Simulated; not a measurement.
System: SnO2.

Input

```
crystal:
  lattice:
    - [4.7212714761, 0.0, 0.0]
    - [0.0, 4.7242464798, 0.0]
    - [0.0, 0.0, 3.1900193999]
  atoms:
    - { symbol: Sn, position: [0.500402301, 0.5005375645, 0.5] }
    - { symbol: Sn, position: [0.0002344919, 0.000428476, 0.0] }
    - { symbol: O, position: [0.3016710465, 0.3029881869, 0.0] }
    - { symbol: O, position: [0.8071004401, 0.1934278808, 0.5] }
    - { symbol: O, position: [0.1959665031, 0.8065721192, 0.5] }
    - { symbol: O, position: [0.6905371095, 0.6898439485, 0.0] }
basis:
  ecutwfc: 420
kpoints:
  mp_grid: { grid: [6, 6, 8] }
hamiltonian:
  xc: lda
scf:
  occupations: { method: gaussian, width: 0.05 }
output:
  forces: true
  stress: true
  eigenvalues: true
  write_density: true
  write_potential: true
  elf: true
  volumetric_format: npy
```

Launched as:

```sh
dft run input.yaml --threads 2 --pin off --max-ram 5120MiB --backend cpu --events-out ev --progress --plain --runs-dir out
```

Below, planes, directions and counts refer to the standardised cell (a = 3.19 Å, b = 6.68 Å, c = 6.68 Å, α = 90.04°, β = 90.00°, γ = 90.00°).

Space group Pm; a cell that goes back to a database of computed crystals (as listed there, or changed since), not necessarily the ambient phase; not relaxed (largest force 0.5 eV/Å).

Theory: DFT LDA, scalar-relativistic, plane waves, PAW.

> What can the converged valence pseudo-density and electron localisation function tell about the bonding?

Sn–O (2.04 Å): ρ is about 0.7 e/Å³ halfway; the ELF peaks at about 0.80 in the valence shell of O, 0.6 Å from its nucleus, and is about 0.25 at the midpoint: no shared electron pair shows on this line.
Sn–O (2.05 Å): ρ is about 0.68 e/Å³ halfway; the ELF peaks at about 0.80 in the valence shell of O, 0.6 Å from its nucleus, and is about 0.25 at the midpoint (no shared electron pair shows on this line).

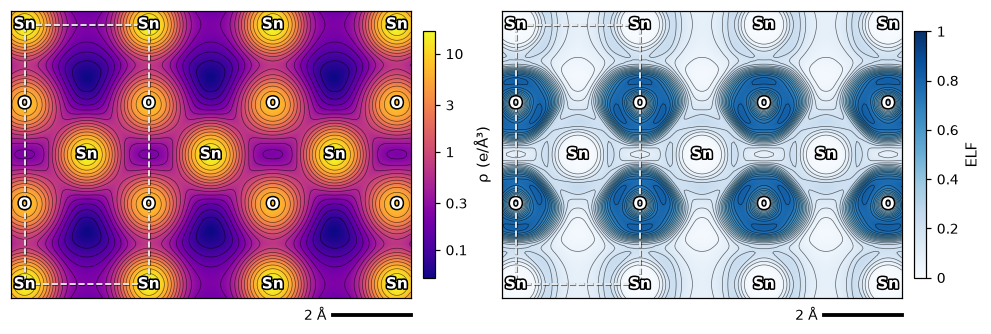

Computed valence pseudo-density and electron localisation function on the (001) plane of the standardised cell, in this order. 

Core electrons are frozen (PAW), and the valence fields are smoothed inside the atomic spheres.

Timing: the LDA single point behind this (6 atoms in its input) took 5.8 s of wall time on 2 threads of AMD EPYC 9R45 (Zen 5), with a peak memory of 0.53 GiB. The host was shared, and the program was a development build.
